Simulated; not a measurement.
**Run report: Rh16H3N, single-point calculation (part 2 of 2)**

Continued. System: Rh16H3N (slab, 20 atoms in the cell). Method: DFT PBE+D3(BJ), scalar-relativistic, plane waves, PAW, no spin polarisation; cutoff 420 eV, 4×4×1 k-mesh, Gaussian smearing of 0.1 eV. The structure derives from an entry of the Crystallography Open Database. It belongs to a series of runs on one base structure; here: the whole at its places in the relaxed adsorbed structure.

### Output, continued
```
  k-point 1: bands = ["-74.1972", "-74.1542", "-74.1384", "-74.1195", "-74.1112", "-74.1056", "-74.0686", "-74.0512", "-73.7418", "-73.5157", "-73.5110", "-73.4556", "-73.4351", "-73.4294", "-73.4183", "-73.3911", "-42.3404", "-42.3012", "-42.2981", "-42.2949", "-42.2760", "-42.2655", "-42.2369", "-42.1130", "-42.0811", "-42.0266", "-42.0212", "-42.0180", "-41.9793", "-41.9776", "-41.9443", "-41.9318", "-41.8989", "-41.8856", "-41.8769", "-41.8385", "-41.8347", "-41.8194", "-41.7659", "-41.7606",
      "-41.7070", "-41.6720", "-41.6343", "-41.5868", "-41.5468", "-41.5445", "-41.5400", "-41.4997", "-41.4893", "-41.3721", "-41.3196", "-41.2858", "-41.2593", "-41.2520", "-41.2489", "-41.2314", "-41.2297", "-41.2145", "-41.1944", "-41.1931", "-41.1779", "-41.1758", "-41.1730", "-41.1627", "-14.3192", "-4.5961", "-4.5700", "-2.2428", "-1.3430", "-1.0551", "-0.9649", "-0.8948", "-0.8839", "-0.7947", "-0.6958", "-0.6807", "-0.6421", "-0.6250", "-0.6107", "-0.4938",
      "-0.1703", "0.0826", "0.2270", "0.2352", "0.2386", "0.3207", "0.3744", "0.4192", "0.6543", "0.6970", "0.9676", "0.9939", "1.0209", "1.0965", "1.4429", "1.6148", "1.6393", "1.6786", "1.7124", "1.8624", "1.8873", "1.8939", "2.0426", "2.0434", "2.0628", "2.0945", "2.2409", "2.2969", "2.3013", "2.3418", "2.4720", "2.5229", "2.5470", "2.9171", "2.9696", "3.1244", "3.1273", "3.2182", "3.2688", "3.5060",
      "3.6238", "3.7557", "3.7943", "3.8130", "3.8384", "3.8991", "3.9508", "4.0028", "4.0444", "4.1486", "4.2590", "4.4306", "4.4547", "4.5207", "4.5592", "4.6398", "4.6542", "4.6786", "4.7392", "4.8249", "4.8566", "4.9711", "5.0768", "5.1423", "5.1579", "5.1708", "5.1859", "5.2660", "5.2893", "5.4959", "5.5385", "5.6425", "5.6686", "6.2311", "6.6951", "7.4418", "7.7666", "7.8297", "7.9734", "7.9849",
      "8.1373", "8.5567", "8.8393", "9.1415", "9.1996", "9.6208", "9.9691", "10.2417"]
  k-point 2: bands = ["-74.1783", "-74.1746", "-74.1257", "-74.1239", "-74.1165", "-74.1039", "-74.0626", "-74.0606", "-73.7411", "-73.5157", "-73.5094", "-73.4426", "-73.4424", "-73.4375", "-73.4048", "-73.4046", "-42.3126", "-42.3059", "-42.2634", "-42.2582", "-42.2325", "-42.2121", "-42.1645", "-42.1613", "-42.0723", "-42.0625", "-42.0061", "-42.0018", "-41.9785", "-41.9647", "-41.9637", "-41.9428", "-41.9143", "-41.9132", "-41.9016", "-41.8850", "-41.8720", "-41.8704", "-41.7633", "-41.7590",
      "-41.7067", "-41.6699", "-41.5849", "-41.5626", "-41.5411", "-41.5399", "-41.4594", "-41.4555", "-41.3859", "-41.3829", "-41.3782", "-41.3616", "-41.3614", "-41.3188", "-41.2516", "-41.2505", "-41.2321", "-41.2142", "-41.1853", "-41.1852", "-41.1846", "-41.1843", "-41.1680", "-41.1678", "-14.3179", "-4.6171", "-4.5684", "-1.5118", "-1.3605", "-1.1457", "-0.7651", "-0.7163", "-0.4332", "-0.4224", "-0.3919", "-0.3617", "-0.2717", "-0.2617", "-0.2282", "-0.1986",
      "-0.1908", "-0.1332", "-0.0387", "-0.0157", "0.2718", "0.3298", "0.5826", "0.6061", "0.7157", "0.7325", "0.9941", "1.0044", "1.0586", "1.0608", "1.2416", "1.3235", "1.6092", "1.6119", "1.9231", "1.9368", "2.1010", "2.1257", "2.1789", "2.1840", "2.2137", "2.2166", "2.3321", "2.3414", "2.3630", "2.3641", "2.4619", "2.4656", "2.5998", "2.7404", "2.8836", "2.8872", "3.1273", "3.1795", "3.1832", "3.1878",
      "3.2031", "3.2156", "3.2241", "3.2362", "3.2443", "3.2526", "3.5701", "3.5829", "3.8788", "3.9235", "3.9295", "3.9632", "3.9749", "4.0244", "4.0444", "4.3763", "4.3915", "4.4115", "4.6231", "4.6907", "4.8072", "4.8135", "4.8163", "4.9302", "5.2291", "5.3036", "5.3209", "5.3246", "5.3462", "5.3655", "5.4065", "5.4113", "5.4933", "6.1452", "7.3428", "7.4586", "8.3558", "8.5670", "8.5831", "8.6386",
      "8.6466", "8.6775", "9.2893", "9.3928", "9.5932", "9.7014", "9.7301", "9.7313"]
  k-point 9: bands = ["-74.1564", "-74.1505", "-74.1496", "-74.1492", "-74.1105", "-74.0968", "-74.0667", "-74.0667", "-73.7397", "-73.5109", "-73.5109", "-73.4422", "-73.4238", "-73.4237", "-73.4236", "-73.4234", "-42.2016", "-42.1797", "-42.1797", "-42.1638", "-42.1249", "-42.1239", "-42.1223", "-42.1204", "-42.1108", "-42.1104", "-42.1040", "-42.0964", "-41.9954", "-41.9954", "-41.9898", "-41.9777", "-41.9546", "-41.9546", "-41.9199", "-41.9160", "-41.8652", "-41.8551", "-41.8551", "-41.8453",
      "-41.7048", "-41.5614", "-41.5608", "-41.4593", "-41.4569", "-41.4546", "-41.4496", "-41.3817", "-41.3816", "-41.3789", "-41.3780", "-41.3780", "-41.3772", "-41.3653", "-41.3652", "-41.3651", "-41.3649", "-41.2471", "-41.2470", "-41.2132", "-41.1746", "-41.1746", "-41.1741", "-41.1739", "-14.3152", "-4.6104", "-4.6103", "-1.2671", "-0.4078", "-0.4078", "-0.3732", "-0.3069", "0.0866", "0.0866", "0.1289", "0.1706", "0.3073", "0.3080", "0.3165", "0.3320",
      "0.5583", "0.5584", "0.5681", "0.6268", "0.6625", "0.6625", "0.6866", "0.7233", "0.8243", "0.8245", "0.8673", "0.9219", "0.9870", "0.9983", "1.0056", "1.0056", "1.2939", "1.2940", "1.3571", "1.3872", "1.6372", "1.6415", "1.6790", "1.6797", "1.9101", "1.9256", "1.9893", "1.9899", "2.5164", "2.7444", "2.8285", "2.8286", "2.8521", "2.8541", "2.8592", "2.8626", "2.8631", "2.8693", "2.8774", "2.8840",
      "3.2465", "3.3402", "3.3500", "3.3530", "3.3630", "3.3882", "3.3883", "3.4013", "3.4027", "3.4334", "3.4337", "3.5131", "3.6758", "3.7030", "3.7211", "3.7213", "3.7407", "3.7412", "3.7531", "3.9503", "4.2689", "4.2694", "4.3872", "4.3932", "4.5016", "4.5091", "4.5093", "4.8880", "5.2812", "5.2816", "5.3909", "5.3946", "5.7658", "5.8286", "5.8291", "6.3215", "7.5363", "7.5938", "7.6195", "8.2149",
      "8.6303", "8.7401", "8.9816", "9.0279", "9.9218", "9.9250", "10.0110", "10.2556"]
```

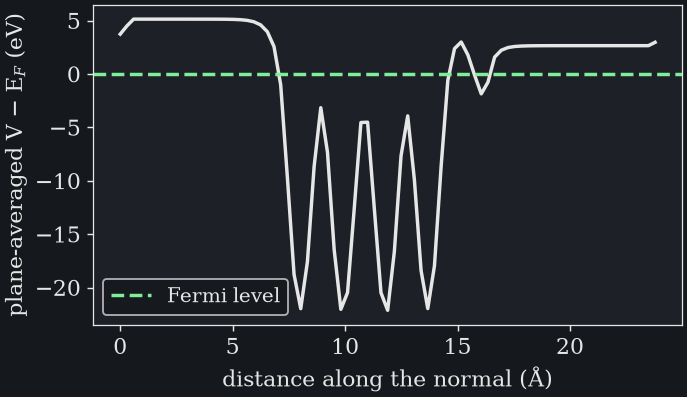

Figure 1. Plane average of the electrostatic potential energy of an electron across the cell, from the Fermi level. The vacuum level lies 2.66 eV above the Fermi level on the upper side and 5.15 eV on the lower.

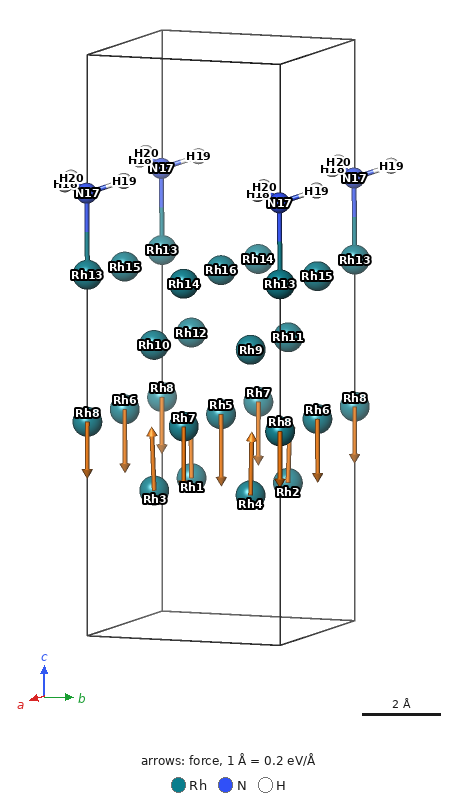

Figure 2. Forces on the atoms as orange arrows (ball-and-stick view of the cell of the calculation, with the vacuum cut short, seen slightly off an axis; atoms are numbered from 1 in the order of the input); the smallest are left out. The largest act on Rh5 (0.38 eV/Å); Rh1, Rh2, Rh3, Rh4 (0.34 eV/Å); Rh6, Rh7 (0.33 eV/Å); Rh8 (0.30 eV/Å). The geometry is not a stationary point of this energy.

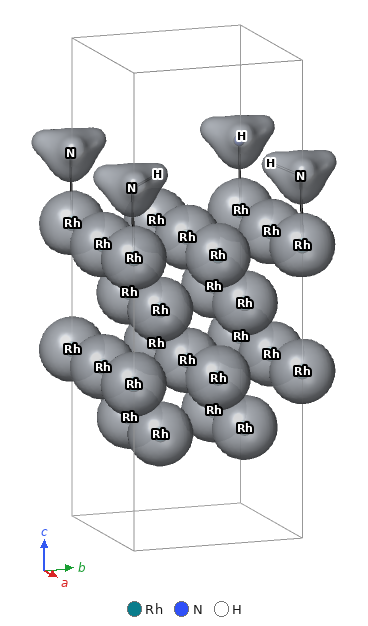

Figure 3. Isosurface of the valence electron density at 0.8 e/Å³ (grey), seen slightly off an axis. Sticks mark near contacts. At this value the density breaks into separate islands; it holds about 75 % of the electrons treated as valence (semicore included). It is pinched off along the Rh–N (2.13 Å) contacts. On the grid the lowest density along these lines, outside the cores, is 2.2 e/Å³ (N–H, 1.02 Å) and 0.63 e/Å³ (Rh–N, 2.13 Å). In a PAW calculation such maps are meaningful between the atoms, not at the nuclei.

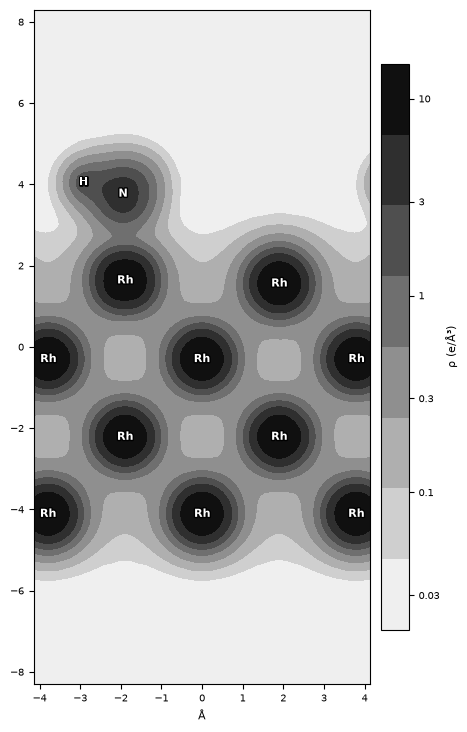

Figure 4. Valence pseudo-density on the (11̄0) plane of the calculation cell, a cut from vacuum to vacuum. N–H (1.02 Å): ρ is about 2.9 e/Å³ halfway. Rh–N (2.13 Å): the density is about 0.64 e/Å³ at the midpoint. The density dies away to nearly zero in the vacuum.

The run was set up as follows.

### Input
```yaml
crystal:
  lattice:
    - [5.3647950069, 0.0, 0.0]
    - [0.0, 5.3647950069, 0.0]
    - [0.0, 0.0, 24.0834243936]
  atoms:
    - { symbol: Rh, position: [0.25, 0.25, 0.3321786748] }
    - { symbol: Rh, position: [0.25, 0.75, 0.3321786748] }
    - { symbol: Rh, position: [0.75, 0.25, 0.3321786748] }
    - { symbol: Rh, position: [0.75, 0.75, 0.3321786748] }
    - { symbol: Rh, position: [0.5, 0.5, 0.4109358081] }
    - { symbol: Rh, position: [0.5, 0.0, 0.4109358081] }
    - { symbol: Rh, position: [0.0, 0.5, 0.4109358081] }
    - { symbol: Rh, position: [0.0, 0.0, 0.4109358081] }
    - { symbol: Rh, position: [0.7507401043, 0.7507346805, 0.4904053462] }
    - { symbol: Rh, position: [0.7508777253, 0.2492669268, 0.4903988847] }
    - { symbol: Rh, position: [0.2492612237, 0.7508837123, 0.4903982852] }
    - { symbol: Rh, position: [0.2491182433, 0.2491125271, 0.4903900674] }
    - { symbol: Rh, position: [0.0003237037, 0.0002990107, 0.5707879154] }
    - { symbol: Rh, position: [5.58804e-05, 0.4998235411, 0.5662239137] }
    - { symbol: Rh, position: [0.4998092759, 5.19874e-05, 0.5662236564] }
    - { symbol: Rh, position: [0.5002278246, 0.500210605, 0.5675886549] }
    - { symbol: "N", position: [-0.0068650845, -0.0063449431, 0.6591430553] }
    - { symbol: H, position: [0.1672201017, -0.0520941536, 0.6730358399] }
    - { symbol: H, position: [-0.0572799588, 0.1666120017, 0.6729332359] }
    - { symbol: H, position: [-0.1342909108, -0.1370253046, 0.6712876028] }
basis:
  ecutwfc: 420
kpoints:
  mp_grid: { grid: [4, 4, 1] }
hamiltonian:
  xc: pbe
  dispersion: d3bj
scf:
  occupations: { method: gaussian, width: 0.1 }
output:
  forces: true
  eigenvalues: true
  write_density: true
  volumetric_format: npy
efield:
  axis: 3
  dipole_correction: true
  ramp_width: 0.04
```

Launch command:
```bash
dft run input.yaml --threads 4 --pin off --max-ram 10240MiB --backend cpu --events-out ev --progress --plain --runs-dir out
```

### Summary

- outcome: converged
- electrons treated: 280
- free energy: −102878.4911 eV
- work function, top face: 2.66 eV
- work function, bottom face: 5.15 eV
- Fermi energy: 4.709 eV
- gap on the k-point mesh: none (metallic)
- work function (upper face): 2.66 eV
- largest force (length of the vector): 0.379 eV/Å
- hardware: 4 threads of Intel Xeon (Sapphire Rapids), 32 GiB of memory available, shared host
- wall time: 28 s (CPU time 1.7 min)
- peak memory: 2.5 GiB
